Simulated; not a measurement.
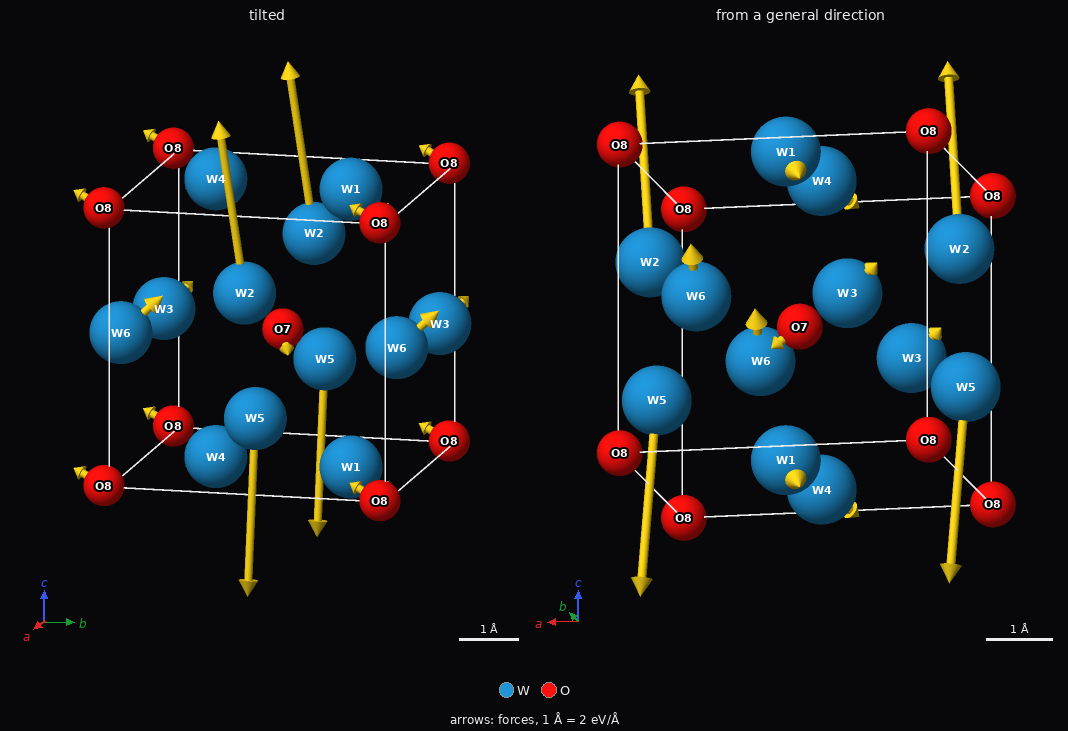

A spheres-only rendering, viewed slightly off an axis and from a general direction. Atoms at the boundary of the simulation cell (the box) are drawn once for each face, edge or corner they touch. The arrows are the computed forces on the atoms.

System: W₃O. Results below were computed with an electronic-structure code, DFT PBEsol, scalar-relativistic, plane waves, PAW; the settings were a basis cut at 420 eV, an 8×8×8 mesh of k-points, Gaussian smearing of 0.15 eV, no spin polarisation.

Could this be the end point of a relaxation?

No. The atoms still feel forces of up to about 5.1 eV/Å, far above a usual threshold of 0.01 to 0.03 eV/Å.

Which atom feels the largest force?

W2 and W5, about 5.1 eV/Å.

It goes back to a structure listed in the Materials Project. The cell was then strained or its atoms displaced on purpose. It went into a calculation with the program.

The PBEsol single point behind this (8 atoms in its input) needed 2.3 min of wall time on 2 threads of Arm Neoverse N1, with a peak memory of 1.2 GiB. The host was shared with other jobs. The program was a development build.
